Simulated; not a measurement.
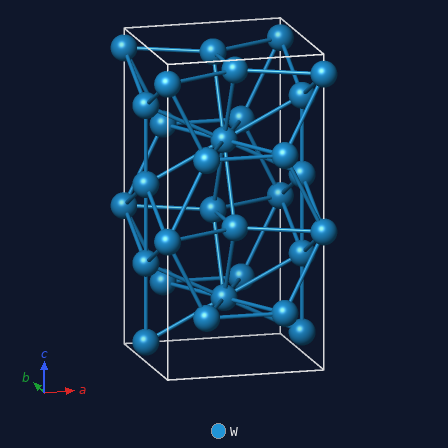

System: W, space group Pm-3n (No. 223). The picture shows the cell.

The given structure:
```xyz
16
Lattice="0.0000 -5.0320 0.0000 0.0000 0.0000 -5.0320 10.0641 0.0000 0.0000" Properties=species:S:1:pos:R:3 pbc="T T T"
W     4.4030    0.0000    0.0000
W     9.4351    0.0000    0.0000
W     1.8870   -2.5160   -2.5160
W     6.9191   -2.5160   -2.5160
W     9.4351   -2.5160   -3.7740
W     4.4030   -2.5160   -3.7740
W     9.4351   -2.5160   -1.2580
W     4.4030   -2.5160   -1.2580
W     0.6290   -5.0320   -2.5160
W     5.6610   -5.0320   -2.5160
W     3.1450    0.0000   -2.5160
W     8.1771    0.0000   -2.5160
W     1.8870   -1.2580   -5.0320
W     6.9191   -1.2580   -5.0320
W     1.8870   -3.7740   -5.0320
W     6.9191   -3.7740   -5.0320
```

Calculation: rigid slide of a crystal across a plane by tilting cell vector c, one fault a cell, unrelaxed, by plane-wave density functional theory with PAW datasets, free energies less that of the undisturbed cell; scalar-relativistic. Level: PBEsol, no spin polarisation.

```
          setting                                       value
      wave cutoff                                      420 eV
           k mesh                                       8×8×4
      occupations                                    Gaussian
   smearing width                                     0.15 eV
          k shift                      (0, 0, 0) (mesh steps)
            start                                     relaxed
height of the cut               0 (fraction of cell vector c)
      slip vector  (1, 0) (multiples of cell vectors a and b)
```

The points at slip 0.6 and 0.8 follow from computed ones by symmetry.

What does the calculation give for the fault energy and shear traction against slip? The slip takes the values 0.0, 0.1, 0.2, 0.4, 0.6, 0.8.

The highest fault energy among the points, a lower bound to the barrier to rigid slip along this vector, is 10900 mJ/m² at slip 0.4; no local minimum, hence no metastable fault, shows among the points. The shear traction goes from 0 GPa at slip 0.0 to −48 GPa at 0.8, not monotonically, with a high of 98 GPa at 0.4 and a low of −98 GPa at 0.6.

| slip (fraction of the slip vector) | fault energy (mJ/m²) | shear traction (GPa) |
| --- | --- | --- |
| 0.0 | 0.0 | 0 |
| 0.1 | 807.9 | 31 |
| 0.2 | 2807.1 | 48 |
| 0.4 | 10909.3 | 98 |
| 0.6 | 10909.3 | −98 |
| 0.8 | 2807.1 | −48 |

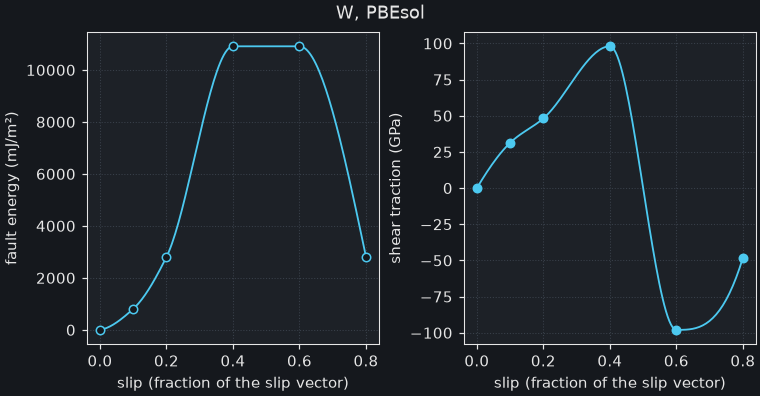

Note: atoms far too close at some points of the scan.

Cost: 4 of the runs behind this (PBEsol single point; inputs of 16 atoms) needed 37 s to 2.9 min of wall time each, on 2 threads of Arm Neoverse V1. Launch command: `dft run input.yaml --threads 2 --pin off --max-ram 5120MiB --backend cpu --events-out ev --progress --plain --runs-dir out`. The hosts were shared, and the program was a development build.
